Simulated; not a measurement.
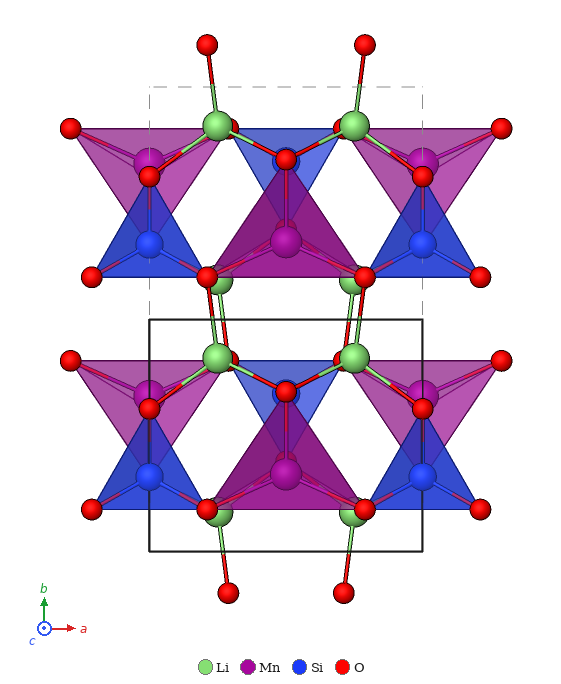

Polyhedral representation of a periodic structure, projected along the c axis. Shown are 1×2×1 repeats of the conventional unit cell, one of them outlined in solid lines. Some neighbours outside the box are added.

Cell: a = 6.33 Å, b = 5.38 Å, c = 4.98 Å, α = 90.00°, β = 90.00°, γ = 90.00°.

The composition is Li2MnSiO4.

What is Mn bonded to?

Answer. Four O in a distorted tetrahedral arrangement at about 2.1 Å.

In how many dimensions do the bonds extend?

Answer. With all bonds counted the structure is a three-dimensional framework. Leaving out the bonds to Li, what remains is MnSiO4 layers parallel to (010).

How do the coordination polyhedra connect to each other, and what are they?

Answer. The polyhedra are MnO4 tetrahedra and SiO4 tetrahedra; they share corners.

The geometry is that of a measured structure from the Crystallography Open Database, scaled to 101.0 % of the listed volume, without relaxation. It went into a calculation with the program.

Cost: the run behind this (16 atoms in its input) took 26 s (wall time) on 2 threads (processor not recorded). The program was a development build.
